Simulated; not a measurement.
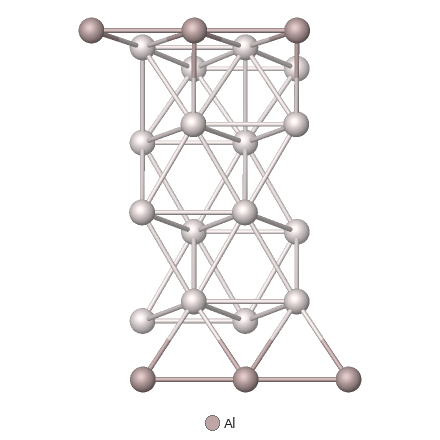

The system is Si on an Al(101) slab cut from the P6_3/mmc phase, its upper half relaxed before the scan (18 atoms of substrate and one adsorbate in a 2 × 1 cell); the picture shows it without the atoms that are moved over the map. 
- Si is moved over the surface cell at a fixed height above a rigid substrate; the origin of the map has the adsorbate above Al17; the height is held at 2.50 Å.
- Places are given modulo a cell vector. The map is drawn in real space over the plane of the surface.
- Grid: 4 × 4 points.
- Places are given in fractions of the 1 × 1 surface cell.
- All energies are given in eV relative to the lowest grid point.
- The runs have no spin polarisation, so an open-shell adsorbate far from the surface lies too high. At a fixed height the lowest place need not be the adsorption site.
- Computed with an electronic-structure code, DFT PBE+D3(BJ), scalar-relativistic, plane waves, PAW. Settings: cutoff 420 eV, k-mesh 5×3×1, gaussian smearing 0.1 eV, no spin polarisation.

Range: position of Si19 along the first surface vector from 0.00 to 0.75; position of Si19 along the second surface vector from 0.00 to 0.75.

Question: What will the energy surface look like?

Answer: The lowest grid point is at a bridge site between two Al atoms, (2/4, 0/4) of the cell vectors. The highest grid point, (1/4, 2/4) of the cell vectors [nearest 1 Al at 3.65 Å], lies 2.05 eV above the lowest. At the lowest point the adsorbate has 2 Al at 2.87 Å as nearest neighbours, at the highest 1 Al at 3.65 Å.

```tsv
second ↓, first →	0/4	1/4	2/4	3/4
3/4	1.23	1.24	1.24	1.23
2/4	2.05	2.05	2.05	2.05
1/4	1.70	1.71	1.70	1.70
0/4	0.31	0.15	0.00	0.14
```

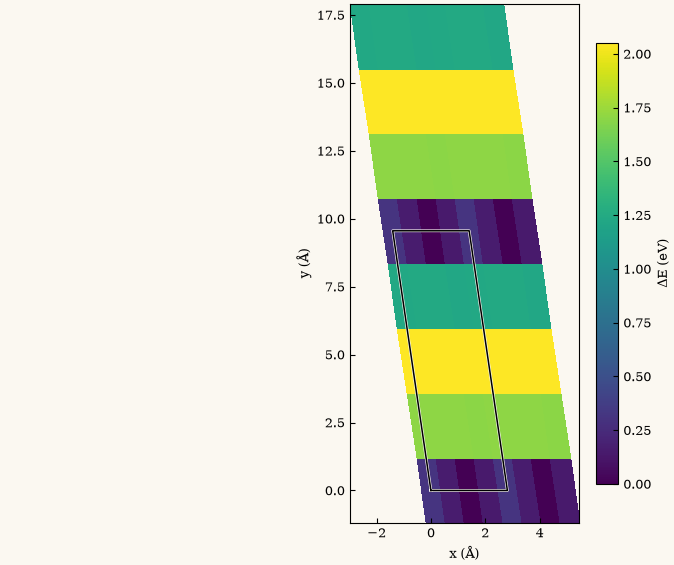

Drawn: one coloured cell a grid point, the outline of one cell of the 2 × 2 shown.

Each point was launched as `dft run input.yaml --threads 1 --pin off --max-ram 3072MiB --backend cpu --events-out ev --progress --plain --runs-dir out`. The whole map (16 points run) took 18 min on 1 thread of Arm Neoverse V2 (shared host).

PAW datasets: the set soft_1.
